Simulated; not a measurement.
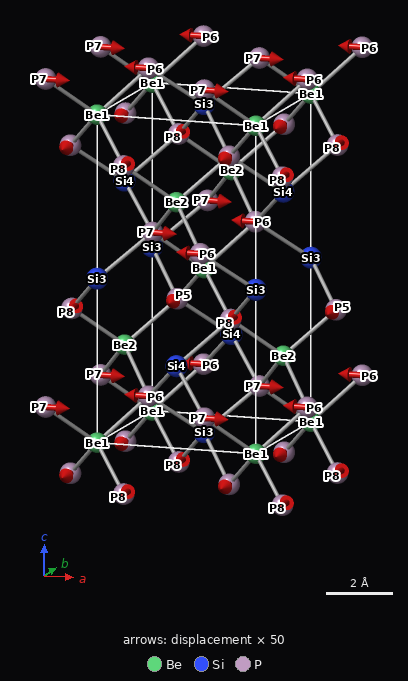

A relaxation of solid BeSiP2 (set up in I-42d). The starting structure is drawn; red arrows show the displacements (the part carried along by the change of the cell is left out), magnified 50 times.

A ball-and-stick model of the conventional cell (2 times the calculation's cell), seen slightly off an axis. Lengths and directions refer to the drawn axes.

All numbers below come from an electronic-structure code, DFT PBE, scalar-relativistic, plane waves, PAW.

Input
```yaml
crystal:
  lattice:
    - [-2.5559814, 2.5559814, 5.0959692]
    - [2.5559814, -2.5559814, 5.0959692]
    - [2.5559814, 2.5559814, -5.0959692]
  atoms:
    - { symbol: Be, position: [0.0, 0.0, 0.0] }
    - { symbol: Be, position: [0.75, 0.25, 0.5] }
    - { symbol: Si, position: [0.5, 0.5, 0.0] }
    - { symbol: Si, position: [0.25, 0.75, 0.5] }
    - { symbol: P, position: [0.11245649, 0.625, 0.9874565] }
    - { symbol: P, position: [0.375, 0.3624565, 0.4874565] }
    - { symbol: P, position: [0.875, 0.8875435, 0.5125435] }
    - { symbol: P, position: [0.6375435, 0.125, 0.01254351] }
basis:
  ecutwfc: 420
kpoints:
  mp_grid: { grid: [8, 8, 8] }
hamiltonian:
  xc: pbe
scf:
  occupations: { method: gaussian, width: 0.02 }
output:
  forces: true
  stress: true
  eigenvalues: true
  write_density: true
  write_potential: true
  elf: true
  volumetric_format: npy
relax:
  adjacent_minimum: "off"
  f_tol: 0.01
  max_steps: 80
  cell: { stress_tol: 0.05 }
```

Launched with:
```bash
dft run input.yaml --threads 1 --pin off --max-ram 2560MiB --backend cpu --events-out ev --progress --plain --runs-dir out
```

**Atoms of which element are displaced furthest, and by how much?**

Phosphorus: up to 0.016 Å, against 0.000 Å for silicon.

**What did the optimiser do to the structure, and how much energy did it gain?**

The largest moves relative to the cell, 0.016 Å, are those of P5, P6, P7 and P8. P6 goes along −a. Si and Be stay in place. The volume changes by +1.2 %, with a = b 5.112 → 5.130 Å (+0.3 %), c 10.192 → 10.241 Å (+0.5 %). Among the contacts that change: Si3–P5 2.249 → 2.267 Å. The space group stays I-42d (No. 122). After 2 accepted moves (3 points after the start) the energy has fallen by 1.9 meV per atom. The largest force component goes from 0.25 to 0.005 eV/Å. The pressure goes from 1.46 to 0.00 GPa. At 1 point the geometry stayed and the basis and grid were re-selected for the new cell (energy shift of less than 0.05 meV per atom at most each time).

Timing: the PBE cell relaxation behind this (8 atoms in its input) took 94 s (wall time) on one thread of Arm Neoverse V1, with a peak memory of 0.47 GiB. The host was shared, and the program was a development build.
